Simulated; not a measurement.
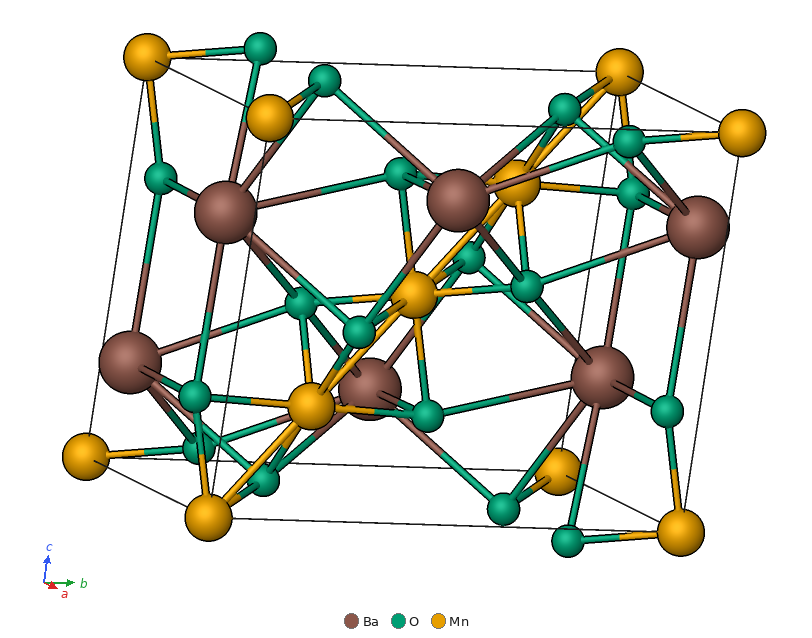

The crystal in a ball-and-stick representation, seen slightly off an axis. The simulation cell is outlined; an atom on or near a face, edge or corner is repeated at each equivalent position.

BaMnO3, a = 5.70 Å, b = 7.46 Å, c = 7.46 Å, α = 82.87°, β = 67.54°, γ = 67.54°.

Run with an electronic-structure code, DFT, PAW plane waves, PBE+U and these settings: plane waves to 420 eV, k-grid 4×3×3, Fermi-Dirac smearing of 0.1 eV, U_eff = 5.26 eV on Mn d, collinear spins.

How large are the site moments, and how do they order?

In the lowest state found: antiferromagnetic (within this cell). Site moments: 2 Mn +2.9 μB and 2 Mn −2.9 μB. The net spin moment of the whole cell is 0.0 μB.

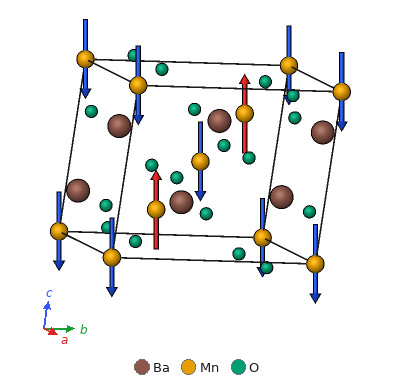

Arrows are the site magnetic moments above 0.25 μB (those induced on non-metal atoms are left out); longer means larger, and red and blue are up and down (without spin-orbit coupling the axis itself is arbitrary).

The geometry is that of a structure as deposited in the Crystallography Open Database, scaled to 100.4 % of the listed volume, without relaxation. The program was used for an electronic-structure calculation on it.

At this level of theory the cell isn't at rest (force components up to 1.3 eV/Å), so its distances can differ from those at equilibrium, the more so the softer the solid, and its magnetic state may change on relaxation.

Time and hardware: the run behind this (20 atoms in its input) took 3.1 min on 4 threads (processor not recorded). The program was a development build.
